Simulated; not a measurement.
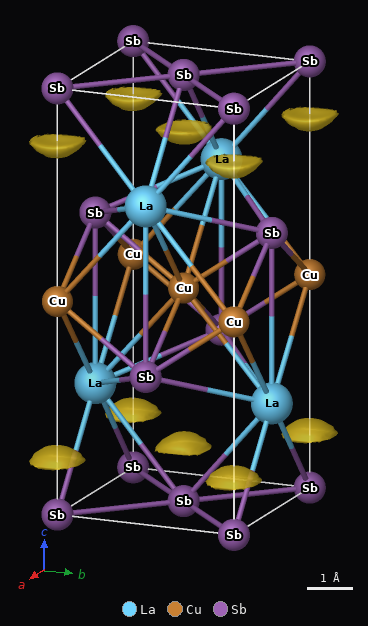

Figure. LaCuSb2. Isosurface of the ELF at 0.65 (yellow), seen slightly off an axis. Only the valence region is drawn (cores and ρ < 0.01 e/Å³ removed). Sticks mark near contacts.

Space group P4/nmm; a structure from a database of computed crystals, not necessarily the ambient phase; changed on purpose from its base cell (volume × 0.91, shape and atoms relaxed); computed pressure about 7 GPa in this cell; computed without spin polarisation.

Level of theory: DFT PBE, scalar-relativistic, plane waves, PAW.

Input file:

```
crystal:
  lattice:
    - [4.2885710431, 0.0, 0.0]
    - [0.0, 4.2885710431, 0.0]
    - [0.0, 0.0, 9.9831134282]
  atoms:
    - { symbol: La, position: [0.0, 0.5, 0.7474432406] }
    - { symbol: La, position: [0.5, 0.0, 0.2525567594] }
    - { symbol: Cu, position: [0.5, 0.5, 0.5] }
    - { symbol: Cu, position: [0.0, 0.0, 0.5] }
    - { symbol: Sb, position: [0.5, 0.5, 0.0] }
    - { symbol: Sb, position: [0.0, 0.0, 0.0] }
    - { symbol: Sb, position: [0.0, 0.5, 0.3488389346] }
    - { symbol: Sb, position: [0.5, 0.0, 0.6511610654] }
basis:
  ecutwfc: 420
kpoints:
  mp_grid: { grid: [8, 8, 4] }
hamiltonian:
  xc: pbe
scf:
  occupations: { method: gaussian, width: 0.1 }
output:
  forces: true
  stress: true
  eigenvalues: true
  write_density: true
  write_potential: true
  elf: true
  volumetric_format: npy
relax:
  adjacent_minimum: "off"
  f_tol: 0.01
  max_steps: 30
  cell: { stress_tol: 0.1, fix: [volume] }
```

Command:

```sh
dft run input.yaml --threads 4 --pin off --max-ram 10240MiB --backend cpu --events-out ev --progress --plain --runs-dir out
```

Below, planes, directions and counts refer to the conventional cell (a = 4.30 Å, b = 4.30 Å, c = 9.91 Å, α = 90.00°, β = 90.00°, γ = 90.00°).

The fields are those of the relaxed geometry.

Q: Identify the bonds, lone pairs and shells in this picture.

A: The surface consists of four lobes on Sb, pointing away from the bonds (lone pairs), counted in one cell of 8 atoms. Regions shared between cells count once. Along the contacts the grid gives the following. Cu–Sb (2.63 Å): the ELF is about 0.45 at the midpoint. Sb–Sb (3.04 Å): the ELF is about 0.50 at the midpoint.

Q: Metal or insulator at this level of theory?

A: It has no gap at the Fermi level in this calculation.

The PBE fixed-volume relaxation behind this (8 atoms in its input) took 42 s (wall time) on 4 threads of Intel Xeon 6975P-C (Granite Rapids), with a peak memory of 1 GiB. The host was shared, so the time is rough. The program was a development build.
